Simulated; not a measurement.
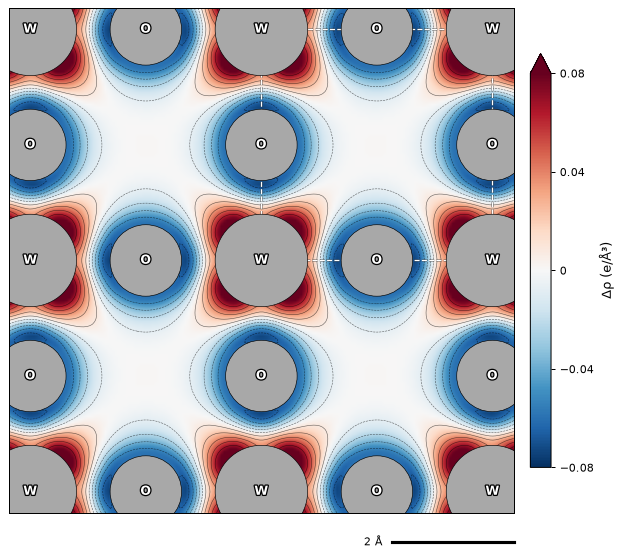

WO3. Difference of the valence pseudo-densities of two functionals at the same geometry, on the (100) plane of the calculation cell: one of HF and HSE06 less the other.

Both computed with an electronic-structure code (plane waves, PAW), on the same k-point mesh. Grey discs cover the atomic cores.

```yaml
crystal:
  lattice:
    - [3.79643, 0.00000, 0.00000]
    - [0.00000, 3.79643, 0.00000]
    - [0.00000, 0.00000, 3.79643]
  atoms:
    - { symbol: W, position: [0.00000, 0.00000, 0.00000] }
    - { symbol: O, position: [0.00000, 0.00000, 0.50000] }
    - { symbol: O, position: [0.00000, 0.50000, 0.00000] }
    - { symbol: O, position: [0.50000, 0.00000, 0.00000] }
```

Q: Which was subtracted from which, and what does the map show?

A: It is HSE06 less HF. Against HF, HSE06 gives more density around W (+0.016 e/Å³ on average at 1.1 Å from the nucleus), less density around O (−0.050 e/Å³ on average at 0.7 Å from the nucleus) and less density in the space between the atoms (−0.006 e/Å³ on average).

Cost: of two timed runs behind this (inputs of 4 atoms), the shorter took 22 s of wall time and the longer 26 s, on 2 threads of Arm Neoverse V1. For example: HSE06 single point, 22 s. The hosts were shared, so the times are rough. The program was a development build.
